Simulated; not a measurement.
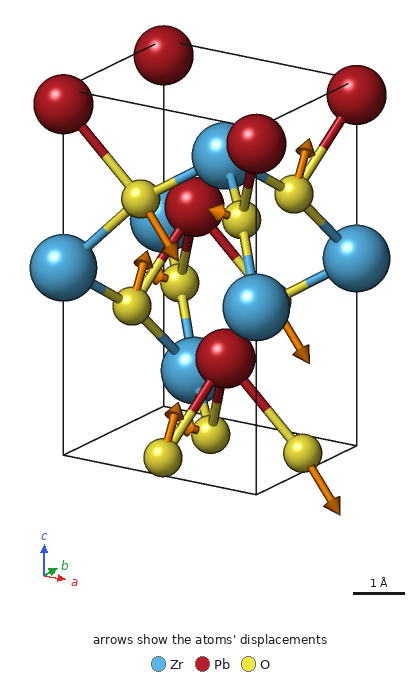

One vibrational mode of crystalline ZrPbO₃ at the zone centre. The orange arrows are the displacements of the atoms (eigenvector over the root of the mass), of arbitrary overall length and sign. A ball-and-stick model of the conventional cell (3 times the calculation's cell), seen slightly off an axis. Lengths and directions refer to the drawn axes.

Theory: DFT PBE, scalar-relativistic, plane waves, PAW. (plane-wave cutoff 420 eV; k-point mesh 6 × 6 × 6; occupations fixed; no spin polarisation)

Frequencies are those without the non-analytic (LO–TO) term.

**What mode is this, and where does it lie in the spectrum?**

This is the E mode (doubly degenerate; one member of the set is drawn) at 269 cm⁻¹, optical level 6 of 8, counted from below, infrared- and Raman-active by symmetry. The Zr and Pb atoms hardly move. Its infrared intensity is 5 (D/Å)²/amu for the set.

Run time: the PBE phonon run behind this took 15 min of wall time on one thread of Arm Neoverse V2, with a peak memory of 1.3 GiB. The host was shared, so the time is rough. The program was a development build.
